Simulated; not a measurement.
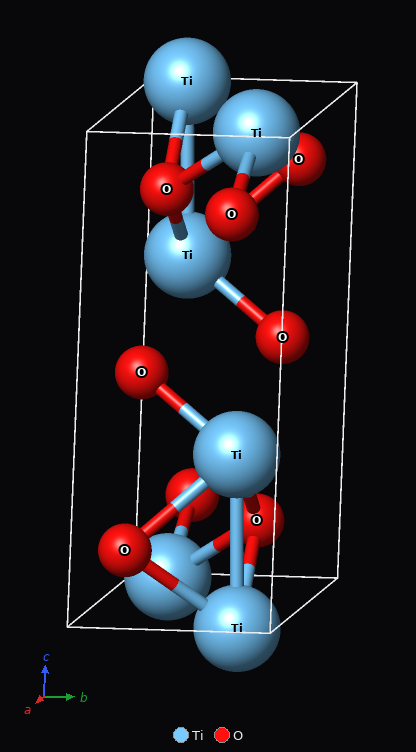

An orthographic ball-and-stick view of the structure, slightly off an axis. The parallelepiped is the conventional unit cell.

Ti2O3, space group P2_1/m (No. 11), a = 5.16 Å, b = 3.01 Å, c = 7.23 Å, α = 90.00°, β = 101.90°, γ = 90.00°.

Setup: DFT r2SCAN, scalar-relativistic, plane waves, PAW; an energy cutoff of 500 eV, k-points about 0.17 Å⁻¹ apart, Gaussian smearing of 0.03 eV, no spin polarisation.

**What is the electronic character?**

A semiconductor at this level, with a gap of 0.37 eV on the k-mesh (the true edges may lie between mesh points, so the gap can be somewhat smaller).

**Would the cell expand or shrink if it could?**

The computed pressure is 0.0 GPa, close to zero.

The model was built from a structure listed in the Materials Project. Earlier steps of the study, as a rule a relaxation of our own, may have changed the cell and positions, so they can lie some per cent off the listed ones. An electronic-structure calculation with the program was run on it.

The r2SCAN single point behind this (10 atoms in its input) needed 46 s on 2 threads of Intel Xeon 6975P-C (Granite Rapids), with a peak memory of 1.2 GiB. The host was shared, and the program was a development build.
